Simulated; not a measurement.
System: NiPt, space group R-3m (No. 166).

The given structure:
```
CELL_PARAMETERS angstrom
1.35360 0.78150 4.22965
-1.35360 0.78150 4.22965
0.00000 -1.56300 4.22965
ATOMIC_POSITIONS crystal
Ni 0.00000 0.00000 0.00000
Pt 0.50000 0.50000 0.50000
```

How it was computed, with an electronic-structure code: several magnetic starts of one crystal ranked at fixed atoms, signs over the magnetic atoms (u up, d down), a propagation vector with a half doubling the cell with reversed moments; plane-wave DFT of a periodic cell. Level: PBEsol.

- cell charge: 0 e
- exact exchange fraction: 0
- potentials: PAW default
- wave cutoff: 420 eV
- k mesh: 18x18x18
- occupation rule: Gaussian
- occupation width: 0.1 eV

The k mesh is that of the cell as given; doubled cells use half as many points along the doubled vectors; key: 1 = non-magnetic; 2 = ferromagnetic; 3 = parallel large; 4 = antiferromagnetic doubled q=(0 0 1/2); 5 = antiferromagnetic doubled q=(0 1/2 1/2); 6 = antiferromagnetic doubled q=(1/2 1/2 1/2); 7 = parallel small.

What does the calculation give for the energy above the lowest of each magnetic start?

Among these starts the lowest are no. 2, no. 3 and no. 7, which are equal within what the calculation resolves; the next, no. 6, is 26.4 meV/atom higher. In rising order: no. 2 (0.0), no. 3 (0.0), no. 7 (0.0), no. 6 (26.4), no. 5 (30.0), no. 4 (32.1), no. 1 (32.9), in meV/atom. The largest site moment, in μB, is 0.000 for no. 1, 0.823 for no. 2, 0.823 for no. 3, 0.292 for no. 4, 0.451 for no. 5, 0.546 for no. 6 and 0.823 for no. 7. The final order is non-magnetic for no. 1, ferromagnetic for no. 2, ferromagnetic for no. 3, antiferromagnetic for no. 4, antiferromagnetic for no. 5, antiferromagnetic for no. 6 and ferromagnetic for no. 7.

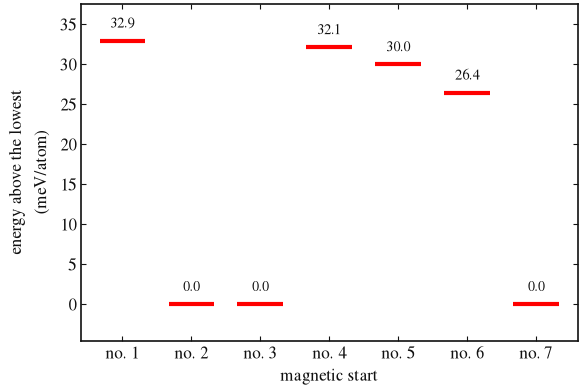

Timing: 7 timed runs behind this (PBEsol single point; inputs of 2 to 4 atoms) took 15 s to 3.9 min of wall time each (median 76 s), on one thread of Arm Neoverse V2. Launch command: `dft run input.yaml --threads 1 --pin off --max-ram 2560MiB --backend cpu --events-out ev --progress --plain --runs-dir out`. The hosts were shared, so the times are rough. The program was a development build.
